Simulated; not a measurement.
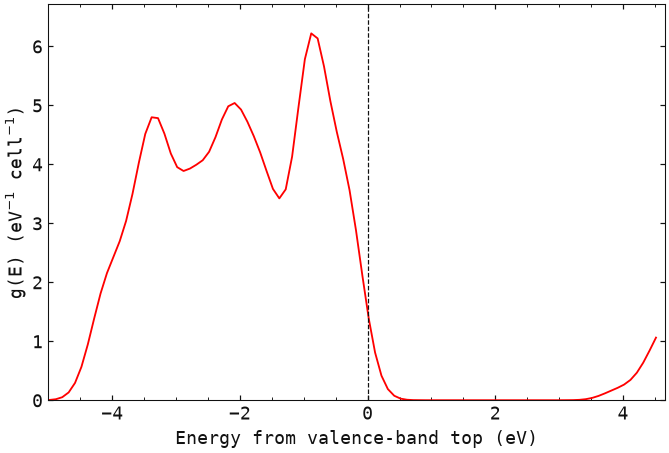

Density of states of cubic perovskite-type SrHfO₃, space group Pm-3m, 5 atoms in the cell, relaxed with r2SCAN (cubic a = 4.118 Å). Level of theory: PBE, built-in PAW set, no spin polarisation, no spin-orbit coupling, 6×6×6 k mesh, 420 eV cutoff, Fermi-Dirac smearing of 0.02 eV. Energies are counted from the top of the valence band. The DOS curve is built from the levels of the k mesh with Gaussians 0.55 eV wide, which also blur the band edges; ripples of that width can come from the mesh.

There is a gap; over the k points computed it is 3.82 eV (indirect; the smallest direct gap on the k mesh is 4.01 eV). Within the window shown, the tallest peak of the filled states lies 0.9 eV under the valence-band top, at about 6.2 states per eV and cell.

Spin-orbit coupling is left out, which matters for Hf. LDA, GGA and most meta-GGA functionals understate gaps. The cell is at 4 GPa in this functional. SrHfO3 is cubic only at high temperature; at room temperature it is distorted.

Run time: the PBE band structure behind this (5 atoms in its input) took 3.3 s on 2 threads (processor not recorded). Launch command: `dft run input.yaml --threads 2 --pin off --max-ram 29491MiB --backend cpu --events-out ev --progress --plain --runs-dir out`. The program was a development build.
